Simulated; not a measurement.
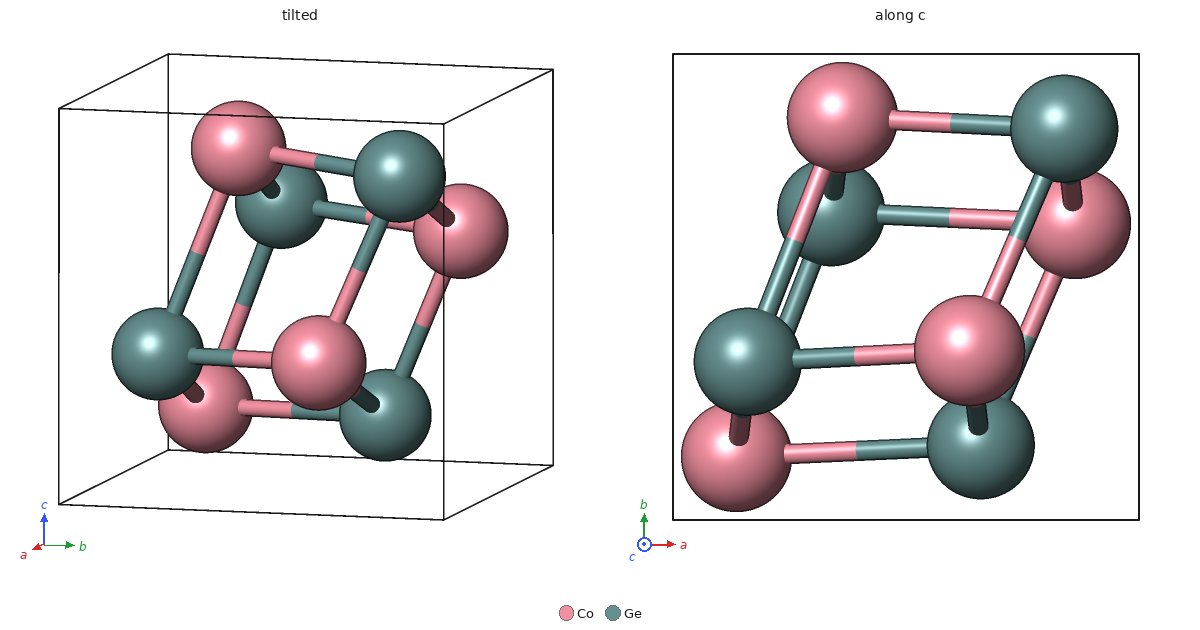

Ball-and-stick representation of a periodic structure, projected slightly off an axis and along the c axis. The conventional unit cell is outlined; an atom on or near a face, edge or corner is repeated at each equivalent position. Cell: a = 4.58 Å, b = 4.58 Å, c = 4.58 Å, α = 90.00°, β = 90.00°, γ = 90.00°.

Origin of the cell: a structure listed in the Materials Project. Earlier steps of the study may have refined or changed the cell and positions. It was run through an electronic-structure code as a DFT input.

**Describe the crystal.**

Formula: CoGe. Its lattice is primitive cubic, its space group P2_13 (No. 198). Content of the cell: 4 Co, 4 Ge (Z = 4). Co is coordinated by seven Ge at about 2.4 to 2.6 Å. About every Ge there are seven Co at about 2.4 to 2.6 Å. The bonds build a three-dimensional framework.

All computed values are from DFT r2SCAN, scalar-relativistic, plane waves, PAW. Settings: wavefunction cutoff 500 eV, k-grid 8×8×8, Gaussian smearing of 0.1 eV, no spin polarisation (a spin-restricted run, not always the ground state).

**How large a gap does the method give, if there is one?**

A metal: bands cross the Fermi level.

**What does a Bader analysis give?**

Co -0.11 e; Ge +0.11 e.

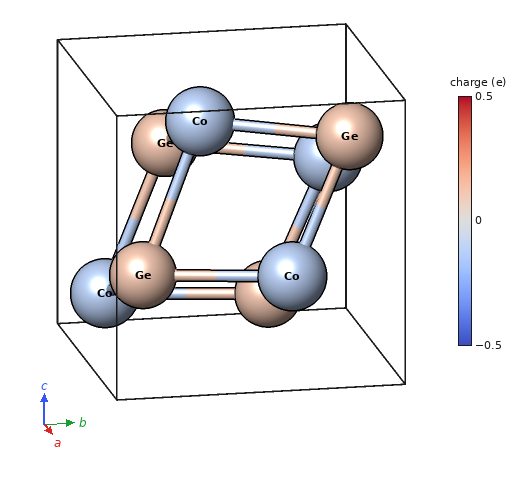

The atoms coloured by those charges. The run's cell of 8 atoms is drawn.

**Can this geometry be taken as optimised?**

Yes. All forces vanish to within 0.01 eV/Å. The pressure is 0.0 GPa, close to zero.

Timing: a run of the calculation behind this (8 atoms in its input, 2 SCF iterations) took 1.7 min of wall time on 2 threads of Intel Xeon 6975P-C (Granite Rapids), with a peak memory of 1.1 GiB. The command was `dft run input.yaml --threads 2 --pin off --max-ram 5120MiB --backend cpu --events-out ev --progress --plain --runs-dir out`. The host was shared with other jobs. The program was a development build.
